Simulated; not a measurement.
The coordinates of a crystal:

```cif
data_structure
_symmetry_space_group_name_H-M 'P 1'
_symmetry_Int_Tables_number 1
_cell_length_a 3.8855
_cell_length_b 4.0021
_cell_length_c 12.4978
_cell_angle_alpha 90.000
_cell_angle_beta 90.000
_cell_angle_gamma 90.000
_cell_volume 194.34
loop_
_atom_site_label
_atom_site_type_symbol
_atom_site_fract_x
_atom_site_fract_y
_atom_site_fract_z
_atom_site_occupancy
La1 La 0.50000 0.50000 0.86377 1
La2 La 0.00000 0.00000 0.63623 1
Ni1 Ni 0.00000 0.00000 0.00000 1
O1 O 0.00000 0.50000 0.00000 1
O2 O 0.50000 0.00000 0.00000 1
O3 O 0.50000 0.50000 0.67720 1
O4 O 0.00000 0.00000 0.82280 1
La3 La 0.00000 0.00000 0.36377 1
La4 La 0.50000 0.50000 0.13623 1
Ni2 Ni 0.50000 0.50000 0.50000 1
O5 O 0.50000 0.00000 0.50000 1
O6 O 0.00000 0.50000 0.50000 1
O7 O 0.00000 0.00000 0.17720 1
O8 O 0.50000 0.50000 0.32280 1
```

Interpret the file: composition, symmetry and coordination.

The material is La2NiO4. Its lattice is body-centred orthorhombic, its space group Immm (No. 71). One cell contains 4 La, 2 Ni, 8 O, 14 atoms in all. La is linked to nine O at 2.33 to 2.84 Å. Ni is coordinated by six O in a distorted octahedral arrangement at 1.94 to 2.21 Å. O takes three kinds of site: 2d with four La and two Ni in a distorted octahedral arrangement (2.58 Å to La, 2.00 Å to Ni); 2b with four La and two Ni in a distorted octahedral arrangement (2.63 Å to La, 1.94 Å to Ni); 4i with five La and one Ni in a distorted octahedral arrangement (2.33 to 2.84 Å to La, 2.21 Å to Ni). The bonds build a three-dimensional framework.

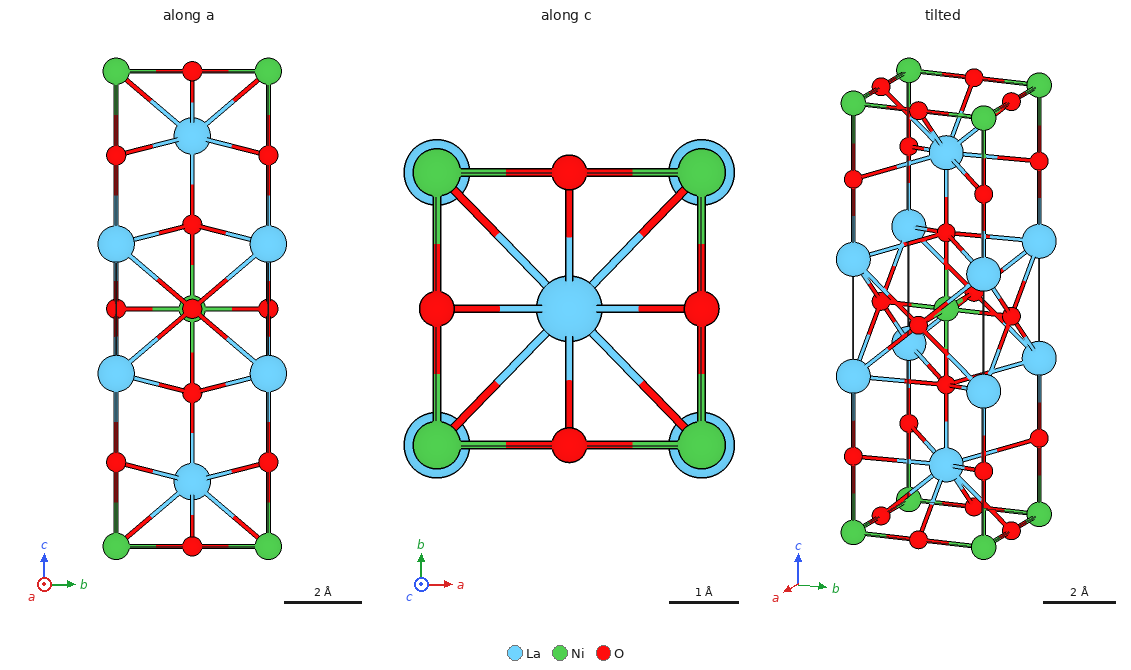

View along the a axis, along the c axis and slightly off an axis, drawn as a ball-and-stick model. Thin lines show the conventional unit cell, with boundary atoms drawn in all their periodic places.

The structure comes from a structure as deposited in the Crystallography Open Database. The cell was then strained or its atoms displaced on purpose. It was run through an electronic-structure code as a DFT input.

At this level of theory the cell isn't at rest (stretched, at -4 GPa), so its distances can differ from those at equilibrium, the more so the softer the solid.

Timing: the r2SCAN single point behind this (7 atoms in its input) took 96 s (wall time) on 4 threads of Arm Neoverse V2, with a peak memory of 1.5 GiB. Command: `dft run input.yaml --threads 4 --pin off --max-ram 8192MiB --backend cpu --events-out ev --progress --plain --runs-dir out`. The host was shared, and the program was a development build.
